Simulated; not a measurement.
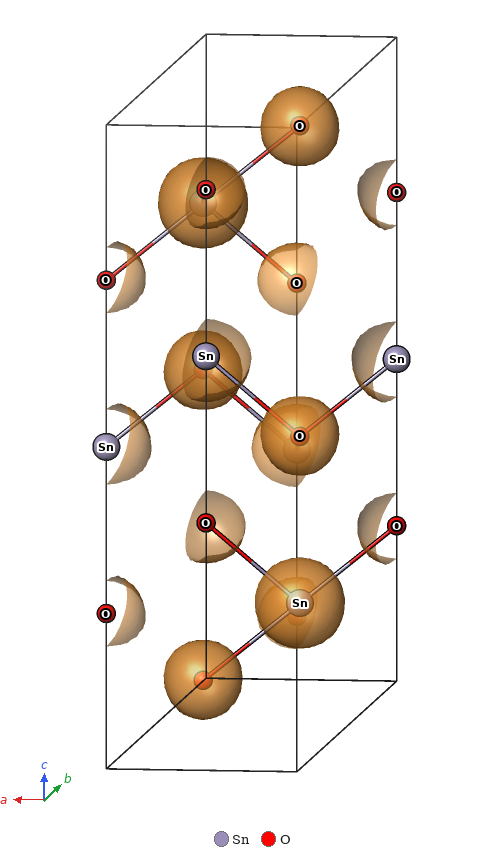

*SnO2. Isosurface of the valence electron density at 1.5 e/Å³ (orange), seen at an oblique angle. Sticks mark near contacts.*

Space group R-3m; a cell that goes back to a database of computed crystals (as listed there, or changed since), not necessarily the ambient phase.

Level of theory: DFT r2SCAN, scalar-relativistic, plane waves, PAW.

In a PAW calculation such maps are meaningful between the atoms, not at the nuclei.

Input file:

```
crystal:
  lattice:
    - [1.604820443, 0.9265435148, 4.3549526392]
    - [-1.604820443, 0.9265435148, 4.3549526392]
    - [0.0, -1.8530870296, 4.3549526392]
  atoms:
    - { symbol: Sn, position: [0.5, 0.5, 0.5] }
    - { symbol: O, position: [0.2412464621, 0.2412464621, 0.2412464621] }
    - { symbol: O, position: [0.7587535379, 0.7587535379, 0.7587535379] }
basis:
  ecutwfc: 500
kpoints:
  mp_grid: { grid: [12, 12, 12] }
hamiltonian:
  xc: r2scan
scf:
  occupations: { method: gaussian, width: 0.05 }
output:
  forces: true
  stress: true
  eigenvalues: true
  write_density: true
  write_potential: true
  elf: true
  volumetric_format: npy
```

Command:

```sh
dft run input.yaml --threads 2 --pin off --max-ram 5120MiB --backend cpu --events-out ev --progress --plain --runs-dir out
```

Below, planes, directions and counts refer to the conventional cell (a = 3.21 Å, b = 3.21 Å, c = 13.06 Å, α = 90.00°, β = 90.00°, γ = 120.00°).

How is the density connected at this value?

Answer. At this value the density breaks into separate islands; it holds about 60 % of the electrons treated as valence (semicore included). It bridges none of the near contacts. It is pinched off along the sampled Sn–O (2.09 Å) contacts. On the grid the lowest density along these lines, outside the cores, is 0.63 e/Å³ (Sn–O, 2.09 Å).
